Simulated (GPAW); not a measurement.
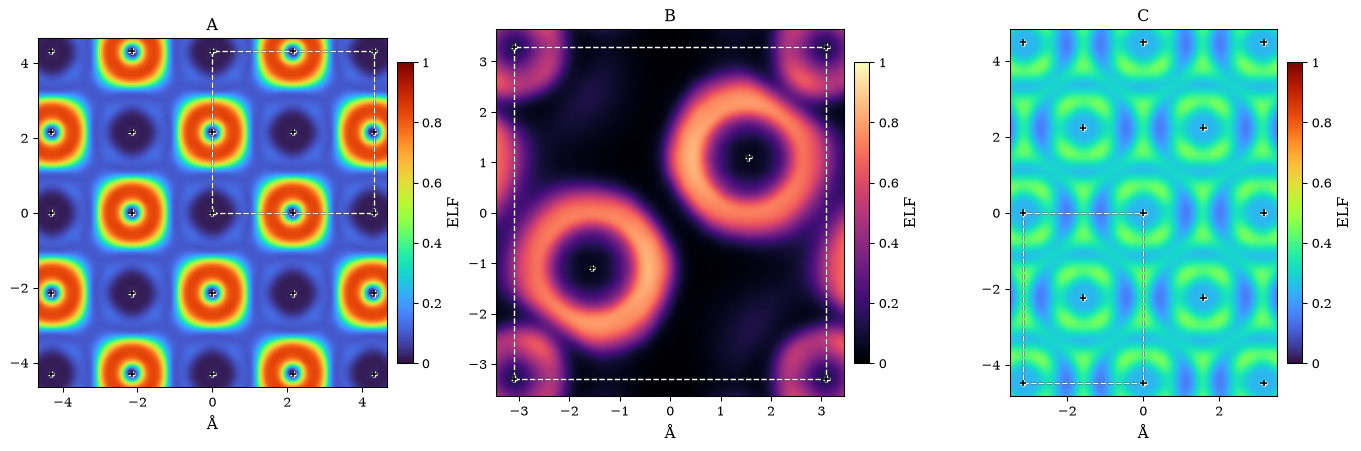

The ELF of 3 systems, each on a plane through atoms (crosses mark nuclei in the plane).

Computed with GPAW 26.7.0, Kohn-Sham DFT of a periodic cell, PBE, GPAW PAW data sets (gpaw-data 1.2.1).

System 1: FeO, the (010) plane of the conventional cell. Space group Fm-3m; spin-polarised.

```xyz
8
Lattice="4.3108 0.0000 0.0000 0.0000 4.3108 0.0000 0.0000 0.0000 4.3108" Properties=species:S:1:pos:R:3 pbc="T T T"
Fe    0.0000    0.0000    0.0000
Fe    2.1554    2.1554    0.0000
Fe    2.1554    0.0000    2.1554
Fe    0.0000    2.1554    2.1554
O     2.1554    0.0000    0.0000
O     0.0000    2.1554    0.0000
O     0.0000    0.0000    2.1554
O     2.1554    2.1554    2.1554
```

System 2: ZrSe2, the (110) plane of the conventional cell. Space group P-3m1.

```xyz
3
Lattice="3.7980 0.0000 0.0000 -1.8990 3.2892 0.0000 0.0000 0.0000 6.1920" Properties=species:S:1:pos:R:3 pbc="T T T"
Zr    0.0000    0.0000    0.0000
Se    1.8990    1.0964    4.6440
Se    0.0000    2.1928    1.5480
```

System 3: Mo, the (11̄0) plane of the conventional cell. Space group Im-3m; a cell that goes back to a database of computed crystals (as listed there, or changed since), not necessarily the ambient phase; computed pressure about −2 GPa in this cell.

```
Mo
1.0
     3.16762    0.00000    0.00000
     0.00000    3.16762    0.00000
     0.00000    0.00000    3.16762
Mo
2
Direct
  0.00000 0.00000 0.00000
  0.50000 0.50000 0.50000
```

Match each panel to its system.

Panel A is system 1, FeO: the plane holds Fe and O. Fe–O (2.16 Å): the ELF peaks at about 0.85 in the valence shell of O, 0.6 Å from its nucleus, and is about 0.15 at the midpoint (no localised pair shows between them). Panel B is system 2, ZrSe2: the plane holds Zr and Se. Zr–Se (2.68 Å): the ELF is about 0.45 at the midpoint. Panel C is system 3, Mo: the plane holds Mo. Mo–Mo (2.74 Å): the ELF is about 0.30 at the midpoint (no localised pair shows between them).

Timing: 3 timed runs behind this (PBE single point) took 7.9 to 35 s of wall time each, on one thread of Intel Xeon Platinum 8375C (Ice Lake) or Intel Xeon Platinum 8488C (Sapphire Rapids). The hosts were shared with other jobs, which can slow a run.
